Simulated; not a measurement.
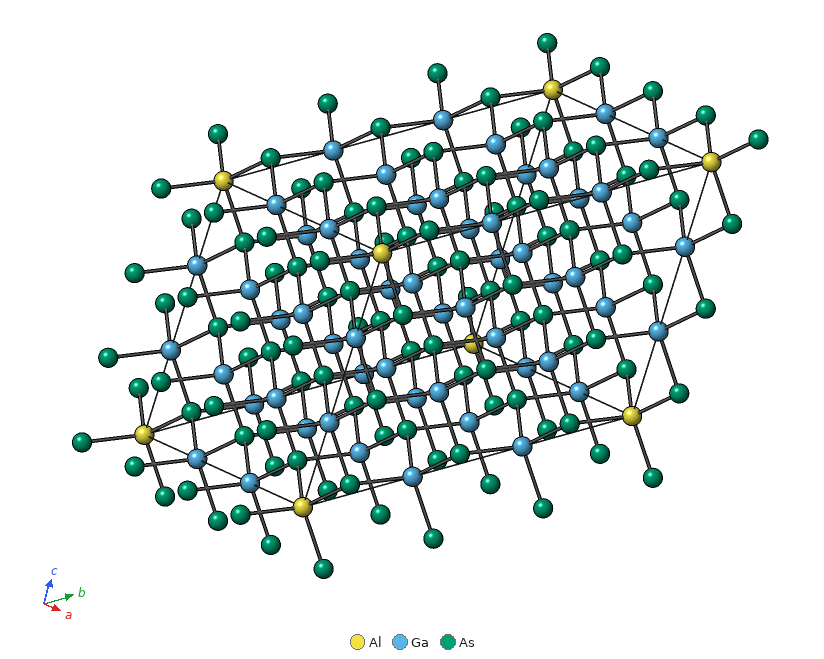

An orthographic ball-and-stick view of the structure, slightly off an axis. The simulation cell is outlined; an atom on or near a face, edge or corner is repeated at each equivalent position. Some neighbours outside the box are added.

Cell: a = 11.993 Å, b = 11.993 Å, c = 11.993 Å, α = 60.00°, β = 60.00°, γ = 60.00°.

Pairs joined by sticks: Al–As up to 3.08 Å, As–Ga up to 3.08 Å (cut-off distances).

The composition is AlGa₂₆As₂₇.

> Which of the Bravais lattices applies?

Face-centred cubic.

> How many neighbours does Ga have, and of what kind?

Four As in a tetrahedral arrangement at about 2.4 Å.

> To which atoms is each Al bonded?

Four As in a tetrahedral arrangement at about 2.4 Å.

The structure was taken from a structure as deposited in the Crystallography Open Database, repeated into a supercell with a point defect put in. The atoms were relaxed in a fixed cell with the program, DFT, PBE, plane-wave PAW, scalar-relativistic, frozen cores.

Timing: the run behind this (54 atoms in its input) took 3.1 min of wall time on 4 threads of Intel Xeon Platinum 8259CL (Skylake/Cascade Lake), with a peak memory of 5.4 GiB. The host was shared, so the time is rough. The program was a development build.
